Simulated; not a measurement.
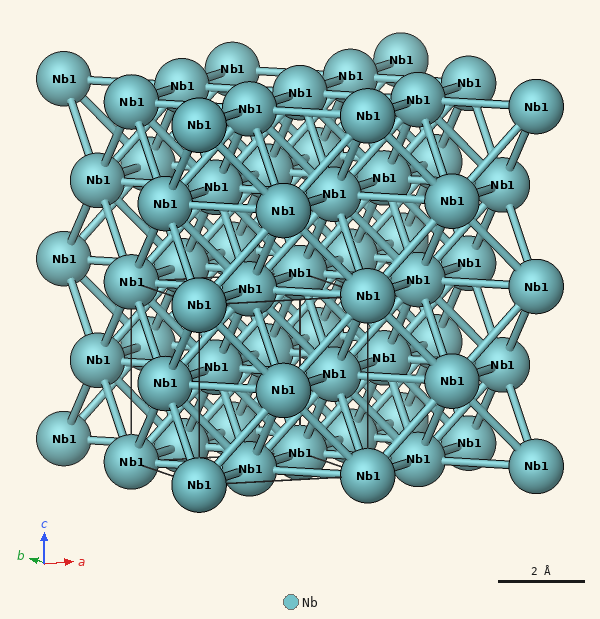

Reference structure: a symmetric starting cell of Nb. A ball-and-stick model of the conventional cell (4 times the calculation's cell), repeated 2 × 2 × 2 with one cell outlined, seen slightly off an axis. Lengths and directions refer to the drawn axes.

These are results of an electronic-structure code, DFT PBEsol, scalar-relativistic, plane waves, PAW, not measurements. (plane-wave cutoff 420 eV; k-point mesh 18 × 18 × 18; occupations gaussian; smearing width 0.1 eV; no spin polarisation)

The variant: All lengths are scaled by −3.3 % (volume −9.6 %), the atoms keeping their fractional coordinates. No relaxation follows. The starting cell wasn't computed here and needn't be at equilibrium, so the pressure needn't be due to the change alone.

### Predict the response.

The pressure is 11.4 GPa (not all of it need come from the change, since the unchanged cell can be under pressure at this level too). All forces vanish by symmetry. Among the bonded contacts that change: Nb–Nb 2.991 → 2.892 Å. The space group stays Fm-3m (No. 225).

The changed structure in the same view:

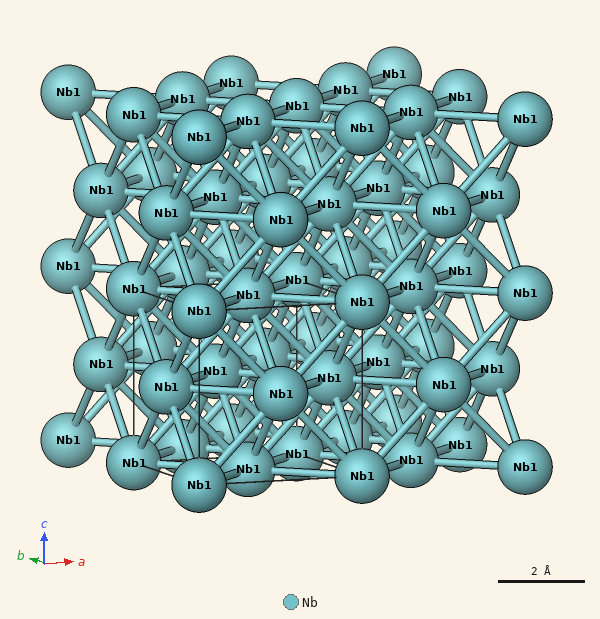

The PBEsol single point behind this took 2.6 s of wall time on one thread (processor not recorded). The program was a development build.
